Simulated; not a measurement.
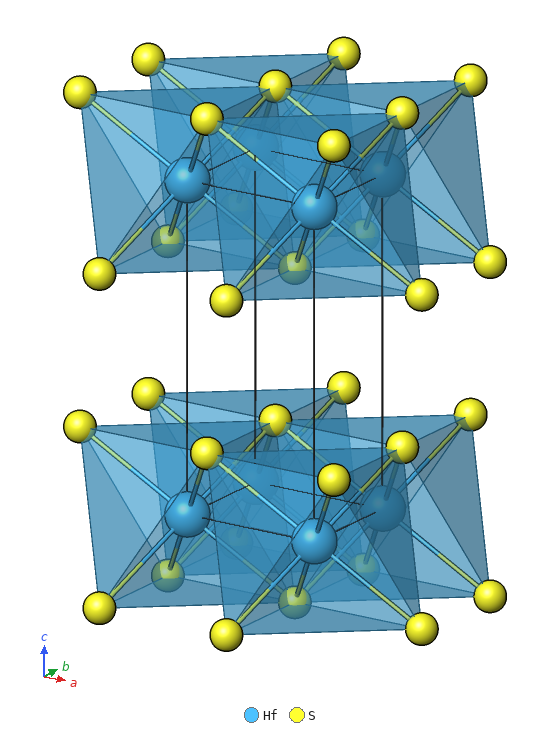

Structure drawing (polyhedral), viewed slightly off an axis. Lines trace the edges of the conventional unit cell. A few atoms beyond the faces are included.

Unit-cell dimensions: a = 3.711 Å, b = 3.711 Å, c = 6.355 Å, α = 90.00°, β = 90.00°, γ = 120.00°.

The composition is HfS2.

> What is the Hermann-Mauguin symbol of the space group?

P-3m1 (No. 164), with Hf on 1a and S on 2d.

> Name the structure type.

Cadmium iodide (CdI₂, 1T) type.

> Give the coordination environment of S.

Each S has three Hf in a trigonal pyramidal arrangement at about 2.6 Å.

The initial geometry was a structure listed in the Materials Project. The cell was then strained or its atoms displaced on purpose. It went into a calculation with the program.

At this level of theory the cell isn't at rest (stretched, at -7 GPa and force components up to 1.3 eV/Å), so its distances can differ from those at equilibrium, the more so the softer the solid.

The PBE single point behind this (3 atoms in its input) took 6.2 s (wall time) on one thread (processor not recorded). The program was a development build.
